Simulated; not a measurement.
**Run report: Ga15As17 (charge +1), geometry relaxation (part 4 of 4)**

Continued. System: Ga15As17 (defect cell, 32 atoms in the cell, total charge +1). Method: DFT LDA, scalar-relativistic, plane waves, PAW, spin-polarised; cutoff 420 eV, 3×3×3 k-mesh, Gaussian smearing of 0.02 eV, collinear spins. The structure derives from a Materials Project entry. It belongs to a series of runs on one base structure; here: As on a Ga site (a), charge +1, atoms relaxed at the host's cell.

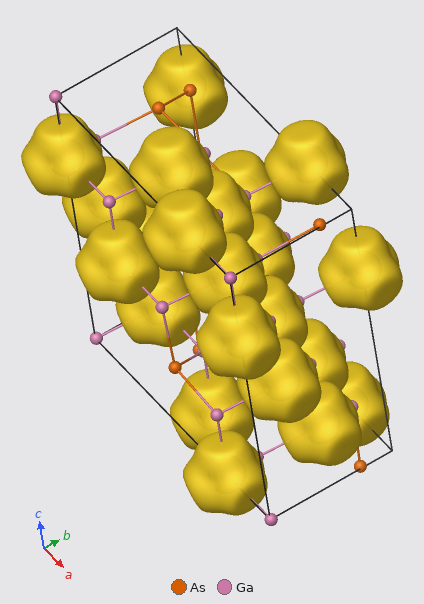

Figure 1. Isosurface of the electron localisation function at 0.55 (yellow), seen slightly off an axis. Only the valence region is drawn (cores and ρ < 0.01 e/Å³ removed). Sticks mark near contacts. The outline is the calculation cell. Along the contacts the grid gives the following. As–As (2.51 Å): the ELF peaks at about 0.70 between the atoms.

**Key numbers**

- outcome: converged
- electrons treated: 449
- free energy: −136774.1687 eV
- Fermi energy: 8.710 eV
- gap on the k-point mesh: none (metallic)
- net moment of the cell: 0.00 μB
- integrated absolute moment: 0.00 μB
- final volume: 703.74 Å³
- largest force (length of the vector) at the end: 0.005 eV/Å
- wall time: 26 min (CPU time 1.6 h)
- peak memory: 5.7 GiB

**Notes**

The program warns: starting moments were lost or changed.

Hardware used: 4 threads of Intel Xeon at 2.7 GHz. The machine was shared with other jobs. The program was a development build.
